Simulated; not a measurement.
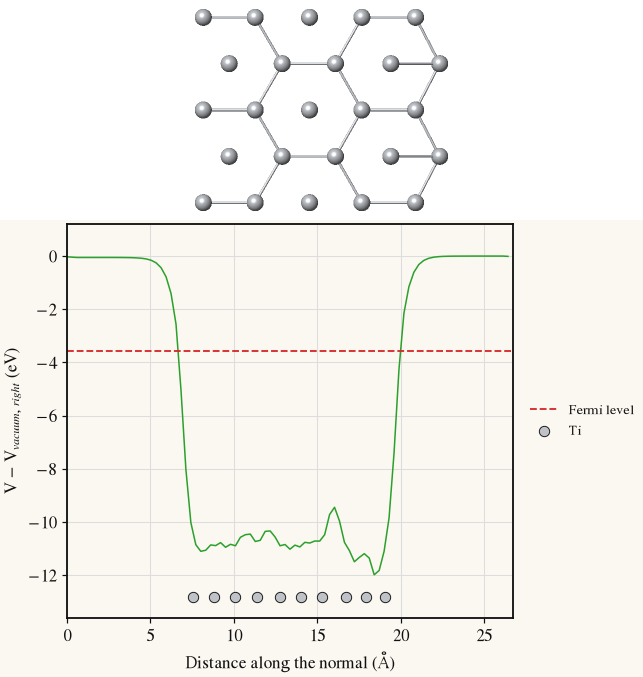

Describe the figure.

Plane-averaged electrostatic potential energy of an electron across the slab; circles at the bottom mark the heights of the atoms (positions after relaxation). The structure is drawn too. System: a (100) slab cut from Ti (P6/mmm), 10 atoms in the cell. Computed with an electronic-structure code: DFT PBEsol, scalar-relativistic, plane waves, PAW, no spin polarisation, 12×8×1 k mesh, 420 eV cutoff, Gaussian smearing of 0.1 eV.

The work function is 3.56 eV on the top face and 3.51 eV on the bottom face. The two vacuum levels nearly agree, so the slab has next to no dipole along its normal. The outermost atoms are 11.5 Å apart, which leaves 15.2 Å of vacuum in a cell 26.7 Å high.

Time and hardware: the PBEsol relaxation behind this (10 atoms in its input) took 11 min (wall time) on one thread of Arm Neoverse V2, with a peak memory of 0.84 GiB. The host was shared, so the time is rough. The program was a development build.
